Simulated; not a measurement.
A series of calculations on Ti

### Relaxation

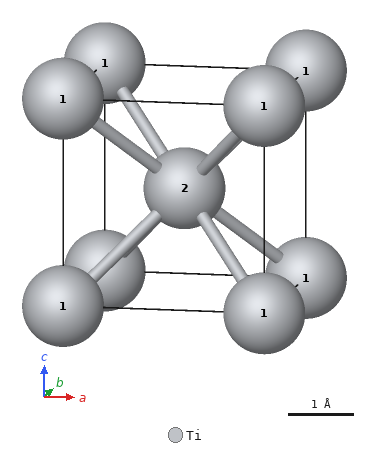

This is the input geometry for a relaxation of solid Ti (set up in I4/mmm). A ball-and-stick model of the cell of the calculation, seen slightly off an axis.

Case: uniaxial strain along c of +2.0 %; a, b and atoms relaxed.

The calculation used DFT PBEsol, scalar-relativistic, plane waves, PAW.

Input file:
```yaml
crystal:
  lattice:
    - [3.1941809651, 0.0, 0.0]
    - [0.0, 3.1941809651, 0.0]
    - [0.0, 0.0, 3.2744367683]
  atoms:
    - { symbol: Ti, position: [0.0, 0.0, 0.0] }
    - { symbol: Ti, position: [0.5, 0.5, 0.5] }
basis:
  ecutwfc: 420
kpoints:
  mp_grid: { grid: [16, 16, 16] }
hamiltonian:
  xc: pbesol
scf:
  occupations: { method: gaussian, width: 0.1 }
output:
  forces: true
  stress: true
  eigenvalues: true
relax:
  adjacent_minimum: "off"
  f_tol: 0.008
  max_steps: 40
  cell: { stress_tol: 0.015, fix: [c, angles] }
```

Run as
```bash
dft run input.yaml --threads 1 --pin off --max-ram 2560MiB --backend cpu --events-out ev --progress --plain --runs-dir out
```

**Predict the outcome.**

No atom moves by more than 0.005 Å relative to the cell. The volume changes by −1.1 %, with a = b 3.194 → 3.176 Å (−0.6 %), c unchanged at 3.274 Å. Near-neighbour distances that change, for instance: Ti1–Ti1 3.194 → 3.176 Å, Ti1–Ti2 2.790 → 2.779 Å. The space group stays I4/mmm (No. 139). The energy falls by 0.8 meV per atom in 2 accepted moves (3 points after the start). All forces vanish by symmetry, so only the cell relaxes. Pressure: −1.15 GPa at the start and 0.14 GPa at the end. The SCF was repeated once at an unchanged geometry on a basis and grid sized afresh for the cell, which shifted the energy by less than 0.05 meV per atom at most. The run took 43 s on 1 thread of Arm Neoverse V2, with other jobs on the host, peak memory 0.48 GiB.

### Relaxation

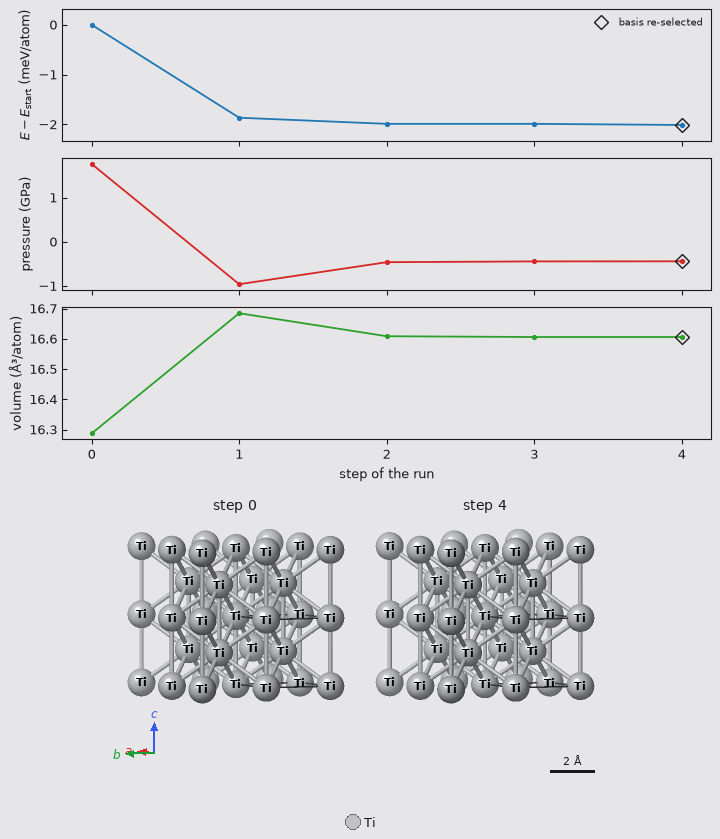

First and last geometry of a relaxation of crystalline Ti (set up in I4/mmm), with the history of the run. The picture is a ball-and-stick view of the cell of the calculation, repeated 2 × 2 × 2 with one cell outlined, seen from a free direction.

Case: uniaxial strain along c of -3.0 %; a, b and atoms relaxed.

Computed with an electronic-structure code, DFT PBEsol, scalar-relativistic, plane waves, PAW. Set-up: plane-wave cutoff 420 eV; k-point mesh 16 × 16 × 16; occupations gaussian; smearing width 0.1 eV; no spin polarisation; cell relaxed at fixed c, angles; force threshold 0.008 eV/Å; at most 40 steps.

**What do the curves and the structures tell?**

It converged. No atom moves by more than 0.005 Å relative to the cell. Cell: a = b 3.234 → 3.266 Å (+1.0 %), c unchanged at 3.114 Å. Volume +2.0 %. Among the contacts that change: Ti–Ti 2.767 → 2.785 Å. The space group stays I4/mmm (No. 139). After 3 accepted moves (4 points after the start) the energy has fallen by 2.0 meV per atom. All forces vanish by symmetry, so only the cell relaxes. The pressure goes from 1.76 to −0.44 GPa. The SCF was repeated once at an unchanged geometry on a basis and grid sized afresh for the cell, which shifted the energy by less than 0.05 meV per atom at most.

### Series

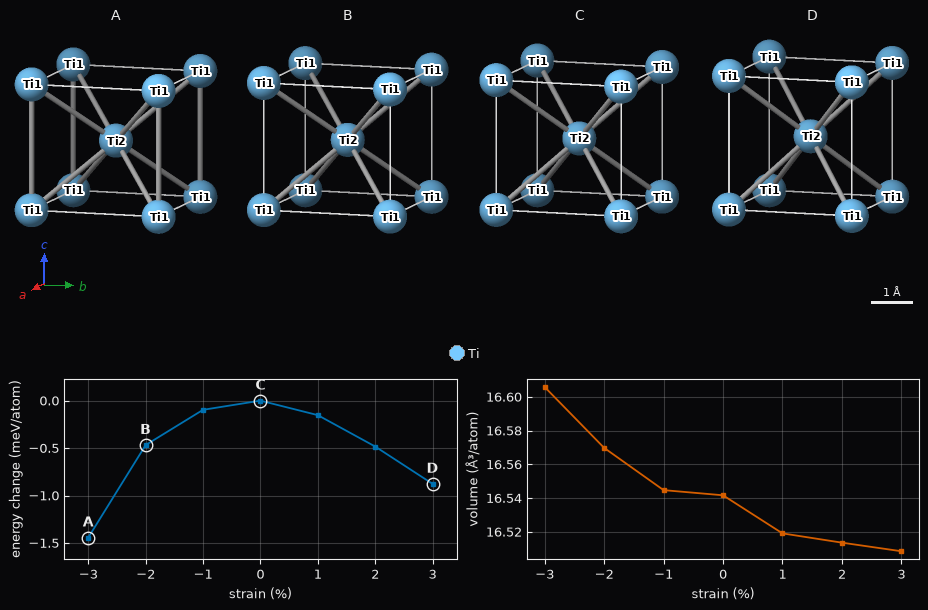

Members of a series of calculations on solid Ti (set up in Im-3m), marked on the first curve. The picture is a ball-and-stick view of the cell of the calculation, seen slightly off an axis.

Theory: DFT PBEsol, scalar-relativistic, plane waves, PAW. Settings: plane-wave cutoff 420 eV; k-point mesh 16 × 16 × 16; occupations gaussian; smearing width 0.1 eV; no spin polarisation.

> Describe the series.

Uniaxial strain along c; a, b and atoms relaxed. A (strain −3.0 %): energy change −1.4 meV/atom, volume 16.61 Å³ per atom. B (strain −2.0 %): energy change −0.5 meV/atom, volume 16.57 Å³ per atom. C (strain 0.0 %): energy change 0.0 meV/atom, volume 16.54 Å³ per atom. D (strain 3.0 %): energy change −0.9 meV/atom, volume 16.51 Å³ per atom. The rest compares A with D. The volume changes by −0.6 %, with a = b 3.266 → 3.160 Å (−3.2 %), c 3.114 → 3.307 Å (+6.2 %). Some distances before and after: Ti–Ti 3.114 → 3.307 Å, Ti–Ti 2.785 → 2.780 Å.
